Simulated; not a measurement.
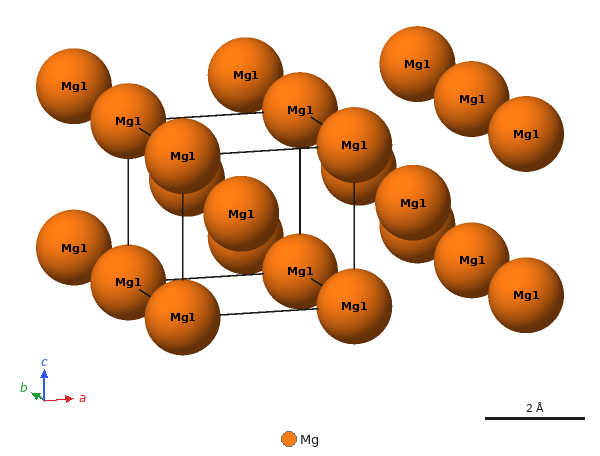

The starting point is a symmetric starting cell of Mg. A spheres-only model of the conventional cell (2 times the calculation's cell), repeated 2 × 2 × 1 with one cell outlined, seen slightly off an axis. Lengths and directions refer to the drawn axes.

These are results of DFT PBEsol, scalar-relativistic, plane waves, PAW, not measurements. Settings: plane-wave cutoff 420 eV; k-point mesh 16 × 16 × 16; occupations gaussian; smearing width 0.1 eV; no spin polarisation.

Change: The cell is strained by +0.9 % along c and −0.6 % across it (volume −0.2 %), the atoms keeping their fractional coordinates. No relaxation follows. The starting cell wasn't computed here and needn't be at equilibrium, so the pressure needn't be due to the change alone.

Input file:
```yaml
crystal:
  lattice:
    - [-1.8255081178, 1.8255081178, 1.6950056833]
    - [1.8255081178, -1.8255081178, 1.6950056833]
    - [1.8255081178, 1.8255081178, -1.6950056833]
  atoms:
    - { symbol: Mg, position: [0.0, 0.0, 0.0] }
basis:
  ecutwfc: 420
kpoints:
  mp_grid: { grid: [16, 16, 16] }
hamiltonian:
  xc: pbesol
scf:
  occupations: { method: gaussian, width: 0.1 }
output:
  forces: true
  stress: true
  eigenvalues: true
  populations: true
```

What does the calculation give for the changed structure?

Answer. Some distances before and after: Mg–Mg 3.359 → 3.390 Å. The space group stays I4/mmm (No. 139). The pressure is −0.1 GPa (not all of it need come from the change, since the unchanged cell can be under pressure at this level too). All forces vanish by symmetry.

Cost: the PBEsol single point behind this needed 3.9 s of wall time on one thread (processor not recorded). The program was a development build.
